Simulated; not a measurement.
# HfS2 (P-3m1): convergence test of the k-point mesh

A script is to give a convergence test of the k-point mesh; the system is HfS2 (P-3m1).

All numbers are computed with the Python package of the program. Level of theory: DFT r2SCAN, plane waves, PAW.

### Step 1. The system

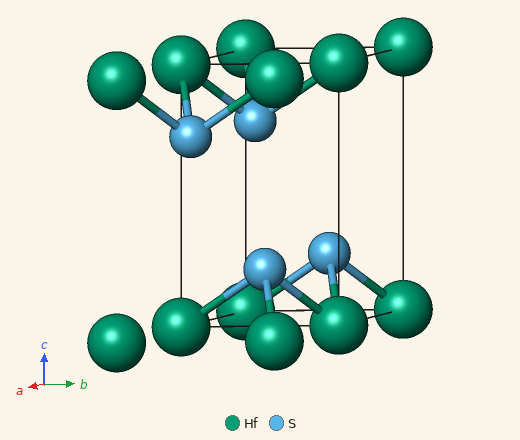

The starting structure, viewed slightly off an axis; hafnium teal, sulfur blue. 2×1×1 cells are drawn. Atoms on cell faces are repeated.

The script holds or builds the structure itself.

### Step 2. The script

kconv_hfs2.py

```python
"""k-point test for HfS2."""

import dft as az
from pymatgen.core import Lattice, Structure
from pymatgen.io.ase import AseAtomsAdaptor
from tabulate import tabulate

FUNCTIONAL = "r2scan"
CUTOFF_EV = 550

pmg_structure = Structure(
    Lattice([(3.63966418, 0.0, 0.0), (-1.81983209, 3.15204164, 0.0), (0.0, 0.0, 6.05556247)]),
    ["Hf", "S", "S"],
    [
        (0.0, 0.0, 0.0),
        (2 / 3, 1 / 3, 0.76395205),
        (1 / 3, 2 / 3, 0.23604795),
    ],
)
xtal = az.Crystal.from_ase(AseAtomsAdaptor.get_atoms(pmg_structure))

job = xtal.calculation()
job = job.functional(FUNCTIONAL)
job = job.pseudopotentials("paw")
job = job.basis(CUTOFF_EV).occupations(az.OccupationsMethod.FIXED)

rows = []
for value in [(3, 3, 2), (6, 6, 4), (12, 12, 4), (12, 12, 6)]:
    r = job.kpoints(*value).run(threads=1).report
    rows.append((value, r["free_energy_ev"] / len(r["lattice"]["sites"]), r["n_iterations"], r["n_kpoints"]))

print(tabulate(rows, headers=["mesh", "F/atom (eV)", "iterations", "k-points"], floatfmt=".4f", tablefmt="plain"))

# differences from the last row
for row in rows[:-1]:
    shift = 1000 * (row[1] - rows[-1][1])
    print(f"{row[0]}: {shift:+.2f} meV/atom" + ("  (within 2 meV)" if abs(shift) < 2 else ""))
```

### Step 3. The input behind the calls

The engine receives this input (first run):

```yaml
crystal:
  lattice:
    - [3.63966418, 0.0, 0.0]
    - [-1.81983209, 3.15204164, 0.0]
    - [0.0, 0.0, 6.05556247]
  atoms:
    - { symbol: Hf, position: [0.0, 0.0, 0.0] }
    - { symbol: S, position: [0.6666666666666666, 0.3333333333333333, 0.76395205] }
    - { symbol: S, position: [0.3333333333333333, 0.6666666666666666, 0.23604795] }
basis:
  ecutwfc: 550.0
kpoints:
  mp_grid:
    grid: [3, 3, 2]
hamiltonian:
  xc: r2scan
  pseudopotentials:
    kind: paw
scf:
  occupations:
    method: fixed
```

### Step 4. Launch

The run is started by

```
$ python kconv_hfs2.py
```

The log of the run:

```text
mesh           F/atom (eV)    iterations    k-points
(3, 3, 2)       -5849.9773             7           6
(6, 6, 4)       -5850.0331             8          24
(12, 12, 4)     -5850.0357             8          69
(12, 12, 6)     -5850.0357             8         100
(3, 3, 2): +58.47 meV/atom
(6, 6, 4): +2.66 meV/atom
(12, 12, 4): +0.01 meV/atom  (within 2 meV)
```

Wall time 40 s (1 thread of Arm Neoverse V1, shared host); peak memory 0.72 GiB.

### Step 5. Inputs of later runs

The engine's inputs for the other runs:

Run 2, against run 1:

```diff
@@ -14 +14 @@
-    grid: [3, 3, 2]
+    grid: [6, 6, 4]
```

Run 3, against run 1:

```diff
@@ -14 +14 @@
-    grid: [3, 3, 2]
+    grid: [12, 12, 4]
```

Run 4, against run 1:

```diff
@@ -14 +14 @@
-    grid: [3, 3, 2]
+    grid: [12, 12, 6]
```

### Step 6. The runs side by side

The 4 runs, in the order started:

```tsv
run	k mesh	energy from run 4 (meV/atom)	gap on the mesh (eV)	SCF cycles	CPU time (s)
1	[3, 3, 2]	58.47	1.73	7	2.4
2	[6, 6, 4]	2.66	1.55	8	5.2
3	[12, 12, 4]	0.01	1.51	8	13
4	[12, 12, 6]	0.00	1.51	8	18
```

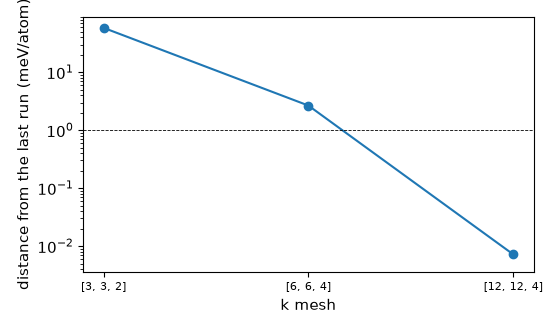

How far each run lies from the last one; the dashed line marks 1 meV/atom.

### Step 7. Results

| quantity | value |
| --- | --- |
| runs compared | 4 |
| last run but one, from the last | +0.01 meV/atom |
| within 5 meV/atom of the last run from | [6, 6, 4] |

In words: From 12×12×4 on it stays within 2 meV an atom of the value at 12×12×6; the first row (3×3×2) is off by 58.5 meV and the last but one by 0.01 meV. The last run costs about 7.6 times the first. Notes:
- Spin is left out of this run.
- Spin-orbit coupling, which matters for elements this heavy, is left out.
- The structure comes from a database of computed cells and needn't be a stable or known phase.
- Shifts are counted from the finest mesh, which is itself no proven limit.
